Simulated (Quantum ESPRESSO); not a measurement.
System: SiO2, space group I-42d, 6 atoms in the primitive cell.

```
Si O
1.0
    -2.47729    2.47729    3.65567
     2.47729   -2.47729    3.65567
     2.47729    2.47729   -3.65567
Si O
2 4
Direct
  0.75000 0.25000 0.50000
  0.00000 0.00000 0.00000
  0.87500 0.02821 0.65321
  0.77821 0.12500 0.15321
  0.97179 0.62500 0.84679
  0.37500 0.22179 0.34679
```

Method: PBE, GBRV 1.5 PBE, no spin polarisation, no spin-orbit coupling, 5×5×5 k mesh, 612 eV cutoff, Fermi-Dirac smearing of 0.05 eV (Quantum ESPRESSO 7.5).

What will the band structure look like? The path is Γ–X–Y–Σ–Γ–Z–Σ1–N–P–Y1–Z|X–P.

An insulator. The gap along this path is 5.95 eV and direct: both edges lie at Γ. Two bands meet at the valence-band top at Γ: it is doubly degenerate (spin aside). The top valence band spans 0.5 eV and the lowest conduction band 3.6 eV. The direct gaps are 9.26 eV at Z, 10.02 eV at Y and 8.42 eV at N.

LDA, GGA and most meta-GGA functionals understate gaps. The cell is at 5 GPa in this functional. The usual form of SiO2 is α-quartz. In reduced coordinates of the cell that was run, X is (0, 0, 0.5), Y is (−0.23, 0.23, 0.5), Σ is (−0.365, 0.365, 0.365), Z is (0.5, 0.5, −0.5), Σ1 is (0.365, 0.635, −0.365), N is (0, 0.5, 0), P is (0.25, 0.25, 0.25) and Y1 is (0.5, 0.5, −0.23).

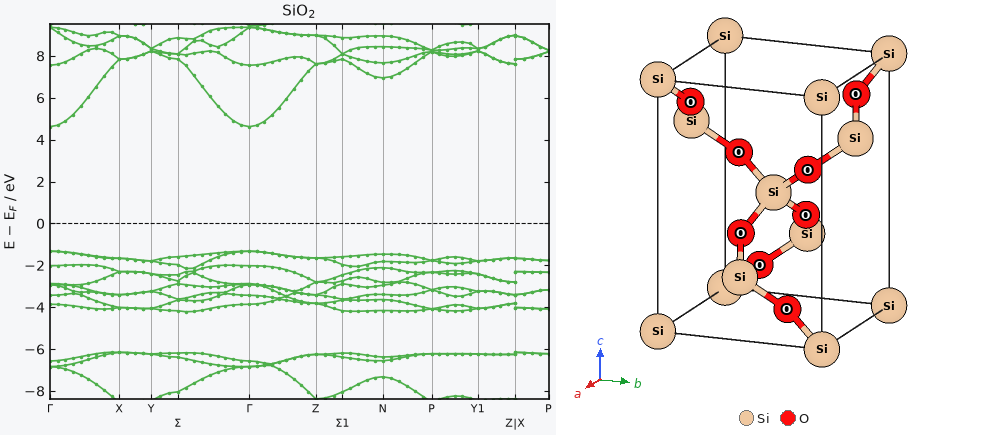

Band structure, beside the structure. Energies are counted from the Fermi level. The path has few k points, so lines between them are rough.

The Quantum ESPRESSO run behind this (6 atoms in its input) took 17 min on one thread of Arm Neoverse V1. The host was shared with other jobs.
